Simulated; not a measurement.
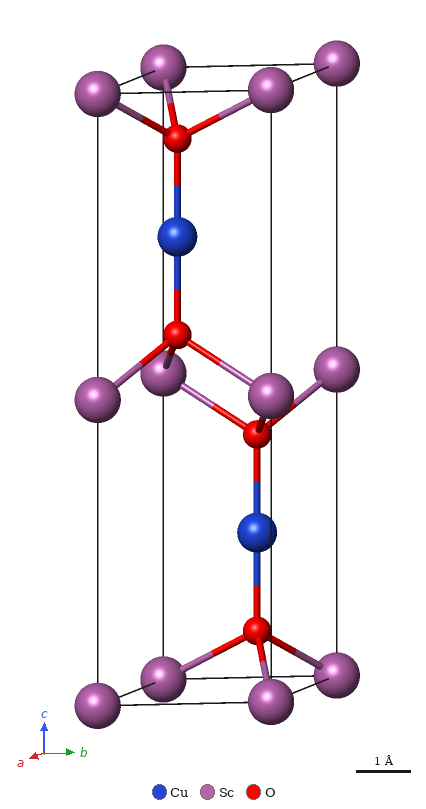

Structure drawing (ball-and-stick), viewed slightly off an axis. The frame is the conventional unit cell; atoms at its boundary are shown with their periodic copies.

Cell constants: a = 3.27 Å, b = 3.27 Å, c = 11.58 Å, α = 90.00°, β = 90.00°, γ = 120.00°.

Treated as bonds: Cu–O up to 2.34 Å, O–Sc up to 2.71 Å (cut-off distances).

Determine the stoichiometry.

Answer. ScCuO2. The cell holds 2 Sc, 2 Cu, 4 O, counting shared atoms by their share.

Which space group does it belong to?

Answer. P6_3/mmc (No. 194), with Cu on 2c, Sc on 2a and O on 4f.

Structure type?

Answer. Delafossite (2H) type.

What is the coordination of Cu?

Answer. Each Cu has two O in a linear arrangement at about 1.9 Å.

Describe the bonded network.

Answer. The bonds build a three-dimensional framework.

What is drawn is a measured structure from the Crystallography Open Database, scaled to 104.6 % of the listed volume; it hasn't been relaxed. It was the input of a calculation with the program.

Timing: the run behind this (8 atoms in its input) took 80 s of wall time on one thread (processor not recorded). The program was a development build.
